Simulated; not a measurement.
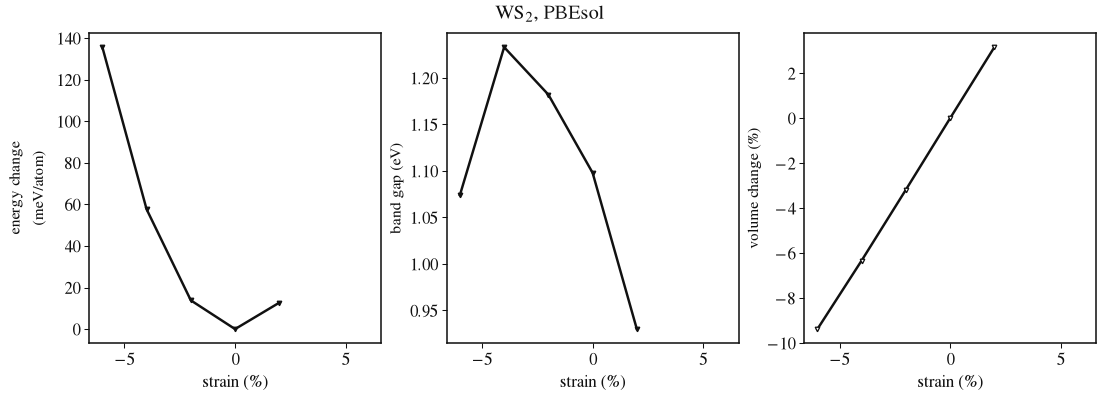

Plotted: energy change, band gap and volume change against strain for WS₂, space group P6_3/mmc (No. 194).

Starting cell:
```yaml
crystal:
  lattice:
    - [3.14608, 0.00000, 0.00000]
    - [-1.57304, 2.72459, 0.00000]
    - [0.00000, 0.00000, 12.70461]
  atoms:
    - { symbol: W, position: [0.33333, 0.66667, 0.25000] }
    - { symbol: W, position: [0.66667, 0.33333, 0.75000] }
    - { symbol: S, position: [0.33333, 0.66667, 0.62660] }
    - { symbol: S, position: [0.66667, 0.33333, 0.12660] }
    - { symbol: S, position: [0.33333, 0.66667, 0.87340] }
    - { symbol: S, position: [0.66667, 0.33333, 0.37340] }
```

How it was computed, with an electronic-structure code: energy, stress and cell of a relaxed crystal along a series of strains, atoms and what the cell freedom names relaxed within the symmetry; plane waves with PAW datasets, Γ-centred k mesh; energies extrapolated to zero smearing. Level: PBEsol, no spin polarisation.

- wave cutoff: 420 eV
- k mesh: 12×12×2
- occupations: Gaussian
- smearing width: 0.02 eV
- strain kind: biaxial in the ab plane
- cell freedom: length and tilt of c free

The points at strain 4 % and 6 % are left out of the plot. What values does the calculation give there?

| strain (%) | energy change (meV/atom) | band gap (eV) | volume change (%) |
| --- | --- | --- | --- |
| 4 | 49 | 0.533 | 6.49 |
| 6 | 106 | 0.209 | 9.85 |

Caveats: a crossing between the sampled k points may be missed; coarse k mesh.

Wall times with 6 atoms in the input: PBEsol single point, 15 s on one thread of Intel Xeon at 2.5 GHz (Skylake/Cascade Lake); PBEsol cell relaxation (6 runs), 37 to 49 s each on one thread of Intel Xeon at 2.7 GHz. Launch command: `dft run input.yaml --threads 1 --pin off --max-ram 2560MiB --backend cpu --events-out ev --progress --plain --runs-dir out`. Each time covers all that its run computed. The hosts were shared, so the times are rough. The program was a development build.
